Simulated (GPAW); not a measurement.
# MoP (P-6m2) in GPAW: settings compared

Aim: see how the results for MoP move with the level of theory and the settings. Levels: RPBE, PBE. Tasks: band structure.

Everything below comes from runs of GPAW 26.7.0. Logs are shortened: lines on timing, memory, paths and dates and some standing lists are left out, and cuts for length are marked. The log counts tension as positive stress, the text compression.

**1. The structure**

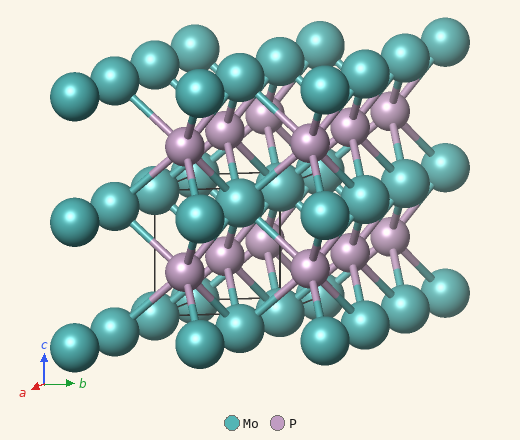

The structure, seen slightly off an axis (molybdenum teal, phosphorus pink).

**2. Band structure, RPBE**

Contents of run.py:

```python
from ase.dft.bandgap import bandgap
from ase.io import read, write
from ase.units import Bohr, GPa
from gpaw import GPAW, PW
from gpaw.elf import elf_from_dft_calculation

atoms = read('POSCAR')

calc = GPAW(mode=PW(600),
            xc='RPBE',
            kpts={'size': (10, 10, 8), 'gamma': True},
            occupations={'name': 'fermi-dirac', 'width': 0.05},
            nbands=20,
            convergence={'density': 1e-05, 'energy': 1e-05},
            maxiter=150,
            txt='gpaw.txt')
atoms.calc = calc
energy = atoms.get_potential_energy()
forces = atoms.get_forces()
stress = atoms.get_stress()
calc.write('gs.gpw')
write('result.traj', atoms)
print(f'Energy: {energy:.6f} eV')
print('Forces (eV/A):')
print(forces.round(4))
print('Stress (GPa):', (stress / GPa).round(3))
print('Fermi level:', round(calc.get_fermi_level(), 4), 'eV')
print(f'Gap: {bandgap(calc)[0]:.4f} eV, direct: {bandgap(calc, direct=True)[0]:.4f} eV')

# fields on the real-space grid
write('density.cube', atoms, data=calc.get_pseudo_density() * Bohr**3)
write('potential.cube', atoms, data=calc.get_electrostatic_potential())
write('elf.cube', atoms, data=elf_from_dft_calculation(calc).data)

path = atoms.cell.bandpath('GMKGALHA,LM,KH', npoints=80, eps=1e-4)
bs_calc = calc.fixed_density(kpts=path, symmetry='off', nbands=30,
                             convergence={'bands': 'CBM+6.0', 'eigenstates': 1e-6}, txt='bands.txt')
bs = bs_calc.band_structure()
bs.write('bs.json')
print(f'Gap on the path: {bandgap(bs_calc)[0]:.4f} eV')
```

Contents of POSCAR:

```
MoP
1.0
    3.2230000000      0.0000000000      0.0000000000
   -1.6115000000      2.7911998764      0.0000000000
    0.0000000000      0.0000000000      3.1910000000
Mo P
1 1
Direct
    0.0000000000      0.0000000000      0.0000000000
    0.3333333333      0.6666666667      0.5000000000
```

Potentials or basis: the program's PAW data sets (release 1.2.1) made for this functional, pw.

On the command line:

```bash
OMP_NUM_THREADS=1 python run.py
```

gpaw.txt:

```text
__  _  _
 | _ |_)|_||  |
 |__||  | ||/\| - 26.7.0

Input parameters:
  mode=PW(ecut=600.0),
  convergence={'density': 1e-05, 'energy': 1e-05},
  kpts=MonkhorstPack(size=(10, 10, 8), gamma=True),
  maxiter=150,
  nbands=20,
  occupations=Occupations(name='fermi-dirac', width=0.05),
  xc=XC(name='RPBE')

Diagonalizing LCAO Hamiltonian
Converting LCAO to pw mode

         P

       Mo

Atoms  # Å, Bohr magnetons
|   | symbol |         x |        y |        z |    initial magnetic moments |
|---|--------|-----------|----------|----------|-----------------------------|
| 0 |     Mo |  0.000000 | 0.000000 | 0.000000 | ( 0.0000,  0.0000,  0.0000) |
| 1 |      P | -0.000000 | 1.860800 | 1.595500 | ( 0.0000,  0.0000,  0.0000) |

Unit cell  # Å
| periodic |         x |        y |        z |  lengths |     angles |
|----------|-----------|----------|----------|----------|------------|
|      yes |  3.223000 | 0.000000 | 0.000000 | 3.223000 |  90.000000 |
|      yes | -1.611500 | 2.791200 | 0.000000 | 3.223000 |  90.000000 |
|      yes |  0.000000 | 0.000000 | 3.191000 | 3.191000 | 120.000000 |

Number of symmetries: 12
Symmetry operations  # r_c * U_cc + t_c -> r_c
|    | kind |            matrix            |
|----|------|------------------------------|
|  0 |  σ   |  1, 1, 0,  0,-1, 0,  0, 0, 1 |
|  1 |  C2  |  1, 1, 0,  0,-1, 0,  0, 0,-1 |
|  2 |  E   |  1, 0, 0,  0, 1, 0,  0, 0, 1 |
|  3 |  σ   |  1, 0, 0,  0, 1, 0,  0, 0,-1 |
|  4 |  C3  |  0, 1, 0, -1,-1, 0,  0, 0, 1 |
|  5 |  S3  |  0, 1, 0, -1,-1, 0,  0, 0,-1 |
|  6 |  σ   |  0,-1, 0, -1, 0, 0,  0, 0, 1 |
|  7 |  C2  |  0,-1, 0, -1, 0, 0,  0, 0,-1 |
|  8 |  σ   | -1, 0, 0,  1, 1, 0,  0, 0, 1 |
|  9 |  C2  | -1, 0, 0,  1, 1, 0,  0, 0,-1 |
| 10 |  C3  | -1,-1, 0,  1, 0, 0,  0, 0, 1 |
| 11 |  S3  | -1,-1, 0,  1, 0, 0,  0, 0,-1 |

BZ-sampling:
  Number of BZ points: 800
  Number of IBZ points: 70

  Monkhorst-Pack size: [10, 10, 8]
  Monkhorst-Pack shift: [0.05, 0.05, 0.0625]

K-points  # in reciprocal-cell coordinates
|     |                                coordinates |     weight |
|-----|--------------------------------------------|------------|
|   0 | (  0.00000000,   0.00000000,   0.00000000) | 0.00125000 |
|   1 | (  0.00000000,   0.00000000,   0.12500000) | 0.00250000 |
|   2 | (  0.00000000,   0.00000000,   0.25000000) | 0.00250000 |
|   3 | (  0.00000000,   0.00000000,   0.37500000) | 0.00250000 |
|   4 | (  0.00000000,   0.00000000,   0.50000000) | 0.00125000 |
|   5 | (  0.10000000,   0.00000000,   0.00000000) | 0.00750000 |
|   6 | (  0.10000000,   0.00000000,   0.12500000) | 0.01500000 |
|   7 | (  0.10000000,   0.00000000,   0.25000000) | 0.01500000 |
|   8 | (  0.10000000,   0.00000000,   0.37500000) | 0.01500000 |
|   9 | (  0.10000000,   0.00000000,   0.50000000) | 0.00750000 |
| ... |                                            |            |
|  69 | (  0.50000000,   0.50000000,   0.50000000) | 0.00375000 |

Plane wave coefficients: 974
Cutoff: 600.0 eV

Spin-components: 1 (collinear spins)
Bands:           20
Projectors:      11
Spin-degeneracy: 2
Datatype:        complex128

Parallelization:
  kpt:    1
  domain: 1
  band:   1

Density:
  Valence electrons: 19.0
  Components: 1
  Grid points: [20 20 20]
  Charge: 0.0  # |e|

Potential:
  Grid points: [20 20 20]

species:
  Mo:
    name:    Molybdenum
    Z:       42.0
    valence: 14
    core:    28
    charge:  0.0  # [|e|]
    compensation charges:
      type: gauss
      rc: 0.38  # [Å]
      lmax: 2
    cutoffs:
      filter: 2.16  # [Å]
      core: 1.42  # [Å]
    projectors
    | kind |    occ | energy [eV] | rcut [Å] |
    |------|--------|-------------|----------|
    |   4s |  2.000 |     -64.254 |    1.238 |
    |   5s |  1.000 |      -3.985 |    1.238 |
    |   4p |  6.000 |     -38.450 |    1.296 |
    |   5p |  0.000 |      -1.035 |    1.296 |
    |   4d |  5.000 |      -3.699 |    1.296 |
    |    d |        |      23.512 |    1.296 |

    Using partial waves for Mo as LCAO basis

  P:
    name:    Phosphorus
    Z:       15.0
    valence: 5
    core:    10
    charge:  0.0  # [|e|]
    compensation charges:
      type: gauss
      rc: 0.30  # [Å]
      lmax: 2
    cutoffs:
      filter: 1.69  # [Å]
      core: 1.81  # [Å]
    projectors
    | kind |    occ | energy [eV] | rcut [Å] |
    |------|--------|-------------|----------|
    |   3s |  2.000 |     -13.955 |    0.953 |
    |   3p |  3.000 |      -5.495 |    0.953 |
    |    s |        |      13.257 |    0.953 |
    |    p |        |      21.717 |    0.953 |
    |    d |        |       0.000 |    0.953 |

    Using partial waves for P as LCAO basis

Reference energy: -119448.153283  # eV

eigensolver:
  PPCG
  Converge bands: occupied
  niter=2

density mixing:
  MSR1-Mixer
  Pratt-step length: 0.05
  Maximum mixing coefficient: 0.75
  Old densities: 10
  SVD Regularization: 0.005
  Good broyden scale: 1.0
  Trust region scale: 1.0
  Backstep threshold: 4.0
  History deletion threshold: 6.0
  Fourier metric: weight=20.0, sigma=0.015

occupation numbers:
  Fermi-Dirac:
    width: 0.0500  # eV

poisson solver:
  ecut: 4800.0  # eV

xc functional:
  name: RPBE with 2 nearest neighbor stencil

convergence criteria:
- Maximum integral of absolute [dens]ity change: 1e-05 electrons / valence electron
- Maximum [total energy] change in last 3 cyles: 1e-05 eV / valence electron
- Maximum integral of absolute [eigenst]ate change: 4e-08 eV^2 / valence electron
maximum number of iterations: 150

SCF iterations
|iter     | |      energy | eigst |  dens |
|---------|-|-------------|-------|-------|
|iter:   1| |  -18.137507 | +0.54 |       |
|iter:   2| |  -17.790648 | -1.87 | -0.98 |
|iter:   3| |  -16.970059 | -1.23 | -1.04 |
|iter:   4| |  -16.967309 | -2.93 | -1.64 |
|iter:   5| |  -16.970895 | -3.04 | -1.90 |
|iter:   6| |  -16.971019 | -4.50 | -2.60 |
|iter:   7| |  -16.971012c| -5.68 | -3.34 |
|iter:   8| |  -16.971013c| -7.38 | -4.08 |
|iter:   9| |  -16.971013c| -8.29c| -4.80 |
|iter:  10| |  -16.971013c| -9.04c| -5.50c|

Converged in 10 steps
Energy contributions relative to reference atoms: (reference = -119448.153283)

Energy contributions:
  Kinetic:          -3.766391
  Coulomb:           0.341530
  Zero:             -0.360693
  External:          0.000000
  Xc:              -13.183315
  Entropy:          -0.004289
  Spinorbit:         0.000000
  ----------------------------
  Free energy:     -16.973157
  Extrapolated:    -16.971013

dipole moment: (-7.865024, -9.322025, -11.886423)  # |e|*Ang

Fermi level: 12.506
Eigenvalues  # (at kpt = [0.000, 0.000, 0.000])
| band index |      eig [eV] | occ [0-2] |
|------------|---------------|-----------|
|          0 |       -48.744 |     2.000 |
|          1 |       -22.939 |     2.000 |
|          2 |       -22.720 |     2.000 |
|          3 |       -22.720 |     2.000 |
|          4 |        -1.391 |     2.000 |
|          5 |         8.387 |     2.000 |
[... 9 lines left out ...]
|         15 |        21.447 |     0.000 |
|         16 |        21.535 |     0.000 |
|        ... |               |           |
|         19 |        30.880 |     0.000 |

No gap
No difference between direct/indirect transitions

Forces  # eV/Ang
|       x |       y |       z |
|---------|---------|---------|
| 0.00000 | 0.00000 | 0.00000 |  # Mo   0
| 0.00000 | 0.00000 | 0.00000 |  # P    1

Stress tensor  # eV/Ang^3
|         x |         y |         z |
|-----------|-----------|-----------|
| -0.038554 |  0.000000 |  0.000000 |
|  0.000000 | -0.038554 |  0.000000 |
|  0.000000 |  0.000000 | -0.038478 |

# Writing to gs.gpw (mode='')
```

It took 25 s on 1 thread of Intel Xeon Platinum 8488C (Sapphire Rapids), shared host; peak memory 0.24 GiB.

What came out:

| Property | Result |
| --- | --- |
| Free energy | -16.9732 eV |
| Pressure | 6.2 GPa |
| Band gap along the path | none (metal or under the smearing width) |

Levels at the corners of the path, in eV from the Fermi level:
| point | band 7 | band 8 | band 9 | band 10 | band 11 | band 12 |
| --- | --- | --- | --- | --- | --- | --- |
| Γ | -3.26 | -3.26 | -0.69 | 0.29 | 0.29 | 4.15 |
| M | -3.89 | -3.68 | -1.26 | -0.41 | 1.71 | 2.35 |
| K | -5.24 | -3.71 | -1.49 | -0.06 | 0.70 | 0.81 |
| Γ | -3.26 | -3.26 | -0.69 | 0.29 | 0.29 | 4.15 |
| A | -2.68 | -2.68 | -1.64 | -1.64 | 1.32 | 2.96 |
| L | -5.29 | -4.38 | -1.02 | 1.42 | 1.82 | 3.56 |
| H | -5.68 | -3.25 | -1.28 | 1.53 | 3.29 | 4.20 |
| A | -2.68 | -2.68 | -1.64 | -1.64 | 1.32 | 2.96 |
| L | -5.29 | -4.38 | -1.02 | 1.42 | 1.82 | 3.56 |
| M | -3.89 | -3.68 | -1.26 | -0.41 | 1.71 | 2.35 |
| K | -5.24 | -3.71 | -1.49 | -0.06 | 0.70 | 0.81 |
| H | -5.68 | -3.25 | -1.28 | 1.53 | 3.29 | 4.20 |

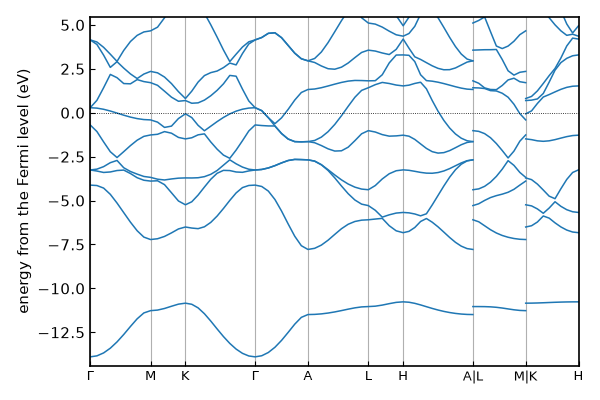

Bands along the path. Deeper bands lie below the picture.

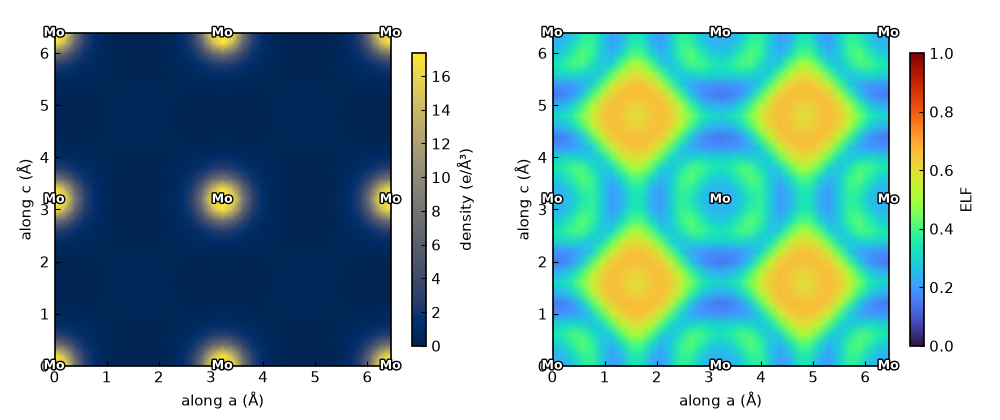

Density (left) and ELF (right) in the ac plane at y = 0.000 (fractional), which holds Mo. Only atoms in the plane are labelled; the density scale stops at 17.36 e/Å³. Both are smooth PAW fields of the valence electrons: close to the nuclei they are not physical.

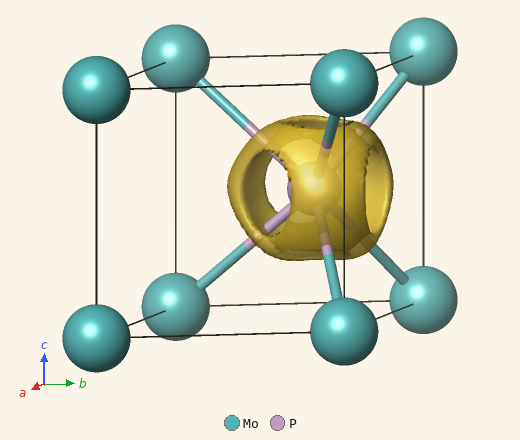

Surface of ELF = 0.70, just under the lower of the main maxima, in one cell; it is cut at the cell's faces.

Maxima of ELF: 0.76 on the P–Mo line, 1.0 Å from P; 0.76 beside P, off the lines to its neighbours, 0.9 Å from P.

(Continued in part 2 of 2.)
